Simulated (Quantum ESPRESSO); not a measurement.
# SiO2 (Fddd) in Quantum ESPRESSO: reference runs

How does SiO2 come out in PBE? The cell is run as given.

Everything below comes from runs of Quantum ESPRESSO 7.5. Logs are shortened: lines on timing, memory, paths and dates and some standing lists are left out, and cuts for length are marked.

### Step 1. The structure

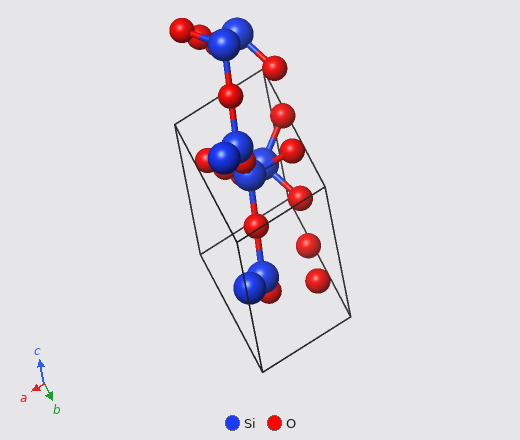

The structure, seen slightly off an axis (silicon blue, oxygen red).

The cell comes from a database or a generator and needn't be the stable form of this composition.

### Step 2. Single point, PBE

File pw.in:

```
&CONTROL
  calculation = 'scf'
  prefix = 'pwscf'
  outdir = './tmp'
  pseudo_dir = './pseudo'
  tprnfor = .true.
  tstress = .true.
  disk_io = 'nowf'
/
&SYSTEM
  ibrav = 0
  nat = 12
  ntyp = 2
  ecutwfc = 55
  ecutrho = 440
  nbnd = 43
  occupations = 'smearing'
  smearing = 'fd'
  degauss = 0.00367493
/
&ELECTRONS
  conv_thr = 2.4d-09
  electron_maxstep = 120
  mixing_beta = 0.5
/
ATOMIC_SPECIES
Si    28.0850 Si.pbe-n-rrkjus_psl.1.0.0.UPF
O     15.9990 O.pbe-n-kjpaw_psl.0.1.UPF
CELL_PARAMETERS angstrom
   0.0000000000    4.7162571100    7.3627753715
   2.3595806657    0.0000000000    7.3627753715
   2.3595806657    4.7162571100    0.0000000000
ATOMIC_POSITIONS crystal
Si     0.9367689200    0.9367689200    0.5632310800
Si     0.6867689200    0.6867689200    0.3132310800
Si     0.3132310800    0.3132310800    0.6867689200
Si     0.5632310800    0.5632310800    0.9367689200
O      0.0634396000    0.4365604000    0.0634396000
O      0.4365604000    0.0634396000    0.4365604000
O      0.8134396000    0.1865604000    0.8134396000
O      0.1865604000    0.8134396000    0.1865604000
O      0.1250000000    0.6250000000    0.6250000000
O      0.6250000000    0.6250000000    0.6250000000
O      0.6250000000    0.6250000000    0.1250000000
O      0.6250000000    0.1250000000    0.6250000000
K_POINTS automatic
7 7 7 0 0 0
```

Potentials or basis: SSSP 1.3 efficiency PBE.

On the command line:

```bash
$ OMP_NUM_THREADS=2 pw.x -in pw.in > pw.out
```

pw.out:

```text
This program is part of the open-source Quantum ESPRESSO suite
     for quantum simulation of materials; please cite
         "P. Giannozzi et al., J. Phys.:Condens. Matter 21 395502 (2009);
         "P. Giannozzi et al., J. Phys.:Condens. Matter 29 465901 (2017);
         "P. Giannozzi et al., J. Chem. Phys. 152 154105 (2020);
     in publications or presentations arising from this work. More details at

     file O.pbe-n-kjpaw_psl.0.1.UPF: wavefunction(s)  2P renormalized
     Message from routine setup:
     using ibrav=0 with symmetry is DISCOURAGED, use correct ibrav instead

     G-vector sticks info
     --------------------
     sticks:   dense  smooth     PW     G-vecs:    dense   smooth      PW
     Sum        5049    2523    741               172391    60919    9783

     Using Slab Decomposition

     bravais-lattice index     =            0
     lattice parameter (alat)  =      16.5233  a.u.
     unit-cell volume          =    1105.8608 (a.u.)^3
     number of atoms/cell      =           12
     number of atomic types    =            2
     number of electrons       =        64.00
     number of Kohn-Sham states=           43
     kinetic-energy cutoff     =      55.0000  Ry
     charge density cutoff     =     440.0000  Ry
     scf convergence threshold =      2.4E-09
     mixing beta               =       0.5000
     number of iterations used =            8  plain     mixing
     Exchange-correlation= SLA  PW   PBX  PBC
                           (   1   4   3   4   0   0   0)

     celldm(1)=  16.523334  celldm(2)=   0.000000  celldm(3)=   0.000000
     celldm(4)=   0.000000  celldm(5)=   0.000000  celldm(6)=   0.000000

     crystal axes: (cart. coord. in units of alat)
               a(1) = (   0.000000   0.539385   0.842059 )
               a(2) = (   0.269858   0.000000   0.842059 )
               a(3) = (   0.269858   0.539385   0.000000 )

     reciprocal axes: (cart. coord. in units 2 pi/alat)
               b(1) = ( -1.852823  0.926982  0.593782 )
               b(2) = (  1.852823 -0.926982  0.593782 )
               b(3) = (  1.852823  0.926982 -0.593782 )

     PseudoPot. # 1 for Si read from file:
     Si.pbe-n-rrkjus_psl.1.0.0.UPF
     Pseudo is Ultrasoft + core correction, Zval =  4.0
     Generated using "atomic" code by A. Dal Corso  v.5.1
     Using radial grid of 1141 points,  6 beta functions with:
                l(1) =   0
                l(2) =   0
                l(3) =   1
                l(4) =   1
                l(5) =   2
                l(6) =   2
     Q(r) pseudized with 0 coefficients

     PseudoPot. # 2 for O  read from file:
[... 97 lines left out ...]
        k(   63) = (  -0.0000000   0.0000000   0.5089563), wk =   0.0116618
        k(   64) = (  -0.2646890  -0.1324260   0.5937823), wk =   0.0233236

     Dense  grid:   172391 G-vectors     FFT dimensions: ( 120, 100,  72)

     Smooth grid:    60919 G-vectors     FFT dimensions: (  80,  72,  48)

     Initial potential from superposition of free atoms

     starting charge      63.9978, renormalised to      64.0000
     Starting wfcs are   48 randomized atomic wfcs

     Self-consistent Calculation

     iteration #  1     ecut=    55.00 Ry     beta= 0.50
     Davidson diagonalization with overlap
     ethr =  1.00E-02,  avg # of iterations =  3.5

     total energy              =    -379.30265314 Ry
     estimated scf accuracy    <       3.12667691 Ry
[... 26 lines left out ...]
     total energy              =    -380.29440665 Ry
     estimated scf accuracy    <       0.00285202 Ry

     iteration #  6     ecut=    55.00 Ry     beta= 0.50
     Davidson diagonalization with overlap
     c_bands:  1 eigenvalues not converged
     ethr =  4.46E-06,  avg # of iterations =  7.6

     total energy              =    -380.29436871 Ry
     estimated scf accuracy    <       0.00059174 Ry

     iteration #  7     ecut=    55.00 Ry     beta= 0.50
     Davidson diagonalization with overlap
     ethr =  9.25E-07,  avg # of iterations =  3.4
[... 25 lines left out ...]
     iteration # 11     ecut=    55.00 Ry     beta= 0.50
     Davidson diagonalization with overlap
     ethr =  1.99E-11,  avg # of iterations =  3.1

     End of self-consistent calculation

          k = 0.0000 0.0000 0.0000 (  7635 PWs)   bands (ev):

   -17.6176 -16.7007 -16.6732 -15.6225 -15.5794 -15.4724 -15.4388 -15.4285
    -7.7998  -5.9772  -5.0640  -4.1026  -3.9448  -3.5612  -3.3351  -3.1100
    -1.3436  -0.8219  -0.8043  -0.7927  -0.5978  -0.3473  -0.2930   0.0317
     0.0668   0.1834   0.6394   1.0523   1.1756   1.3755   1.7727   1.8140
     7.5980  10.1253  10.2010  10.5306  10.6443  11.7068  12.0590  12.2222
    12.9634  13.5540  13.7366
[... 102 lines left out ...]
   -17.2623 -17.0562 -16.3398 -16.0458 -15.5505 -15.5182 -15.4723 -15.4667
    -6.9429  -6.2306  -5.0190  -4.5843  -3.6585  -3.4297  -3.3467  -3.3042
    -1.2878  -1.0222  -0.9485  -0.7729  -0.6538  -0.3695  -0.0840   0.0921
     0.2534   0.3161   0.4668   0.7847   0.9357   1.1152   1.5626   1.6961
     9.4675  10.1987  10.9668  11.3318  11.4428  11.6029  11.6324  12.1230
    12.9875  13.1091  13.6368

          k = 0.0000-0.5297 0.3393 (  7631 PWs)   bands (ev):

   -17.3875 -17.0679 -16.3016 -15.9180 -15.5710 -15.5111 -15.4482 -15.4450
    -7.1421  -6.3499  -4.9102  -4.3970  -3.6425  -3.5475  -3.3785  -3.2988
    -1.2469  -0.9243  -0.8310  -0.7745  -0.5564  -0.5248  -0.0328  -0.0106
     0.1028   0.2672   0.5820   0.7942   1.0560   1.2189   1.4936   1.7028
     8.8007  10.1145  10.8235  10.9771  11.3818  11.5505  11.9287  12.1435
    12.9094  13.3656  13.7168
[... 444 lines left out ...]
   -17.3303 -17.2979 -15.9796 -15.8959 -15.6047 -15.5880 -15.4498 -15.4482
    -7.1165  -6.9706  -4.3587  -4.0849  -3.9449  -3.6918  -3.3369  -3.3351
    -1.1415  -1.0925  -0.8033  -0.7584  -0.5506  -0.4924  -0.0764  -0.0545
     0.0892   0.1891   0.8878   1.0066   1.2106   1.3161   1.5335   1.6362
     8.9473   8.9753  10.7213  10.7923  11.1974  11.2393  11.7493  11.9822
    12.9320  13.0016  13.5870

     the Fermi energy is     6.3618 ev

!    total energy              =    -380.29452245 Ry
     estimated scf accuracy    <          2.1E-09 Ry
     smearing contrib. (-TS)   =      -0.00000000 Ry
     internal energy E=F+TS    =    -380.29452245 Ry

     The total energy is F=E-TS. E is the sum of the following terms:
     one-electron contribution =    -160.78535717 Ry
     hartree contribution      =     113.71565124 Ry
     xc contribution           =     -85.96394347 Ry
     ewald contribution        =    -171.30019439 Ry
     one-center paw contrib.   =     -75.96067866 Ry

     convergence has been achieved in  11 iterations

     Forces acting on atoms (cartesian axes, Ry/au):

     atom    1 type  1   force =    -0.00000000   -0.00000000    0.00246507
     atom    2 type  1   force =    -0.00000000   -0.00000000    0.00246507
     atom    3 type  1   force =     0.00000000    0.00000000   -0.00246507
     atom    4 type  1   force =     0.00000000    0.00000000   -0.00246507
     atom    5 type  2   force =     0.00000000    0.01563249   -0.00000000
     atom    6 type  2   force =    -0.00000000   -0.01563249    0.00000000
     atom    7 type  2   force =    -0.00000000    0.01563249    0.00000000
     atom    8 type  2   force =     0.00000000   -0.01563249   -0.00000000
     atom    9 type  2   force =     0.00000000   -0.00000000    0.00000000
     atom   10 type  2   force =    -0.00000000    0.00000000    0.00000000
     atom   11 type  2   force =     0.00000000    0.00000000    0.00000000
     atom   12 type  2   force =    -0.00000000    0.00000000   -0.00000000

     Total force =     0.031651     Total SCF correction =     0.000074

     Computing stress (Cartesian axis) and pressure

          total   stress  (Ry/bohr**3)                   (kbar)     P=       54.19
   0.00036145  -0.00000000  -0.00000000           53.17       -0.00       -0.00
  -0.00000000   0.00037657   0.00000000           -0.00       55.40        0.00
  -0.00000000   0.00000000   0.00036711           -0.00        0.00       54.00

=------------------------------------------------------------------------------=
   JOB DONE.
=------------------------------------------------------------------------------=
```

Wall time 11 min (2 threads of AMD EPYC 9R45 (Zen 5), shared host); peak memory 0.98 GiB.

What came out:

```yaml
Free_energy: -5174.1706 eV
Pressure: 5.4 GPa
Largest_force: 0.402 eV/Å
Band_gap_on_the_k_mesh: 5.78 eV, direct
```

Forces on the atoms (eV/Å):
```
Si   0.000  0.000  0.063
Si   0.000  0.000  0.063
Si   0.000  0.000 -0.063
Si   0.000  0.000 -0.063
O    0.000  0.402  0.000
O    0.000 -0.402  0.000
O    0.000  0.402  0.000
O    0.000 -0.402  0.000
O    0.000  0.000  0.000
O    0.000  0.000  0.000
O    0.000  0.000  0.000
O    0.000  0.000  0.000
```

Stress tensor (GPa, compression positive):
```
5.32 0.00 0.00
0.00 5.54 0.00
0.00 0.00 5.40
```

Levels at points of the mesh, in eV from the valence-band top:
| k point | band 29 | band 30 | band 31 | band 32 | band 33 | band 34 | band 35 | band 36 |
| --- | --- | --- | --- | --- | --- | --- | --- | --- |
| (0.00, 0.00, 0.00) | -0.64 | -0.44 | -0.04 | 0.00 | 5.78 | 8.31 | 8.39 | 8.72 |

Caveat: an odd mesh through Γ misses points on the zone boundary, where band edges often lie.
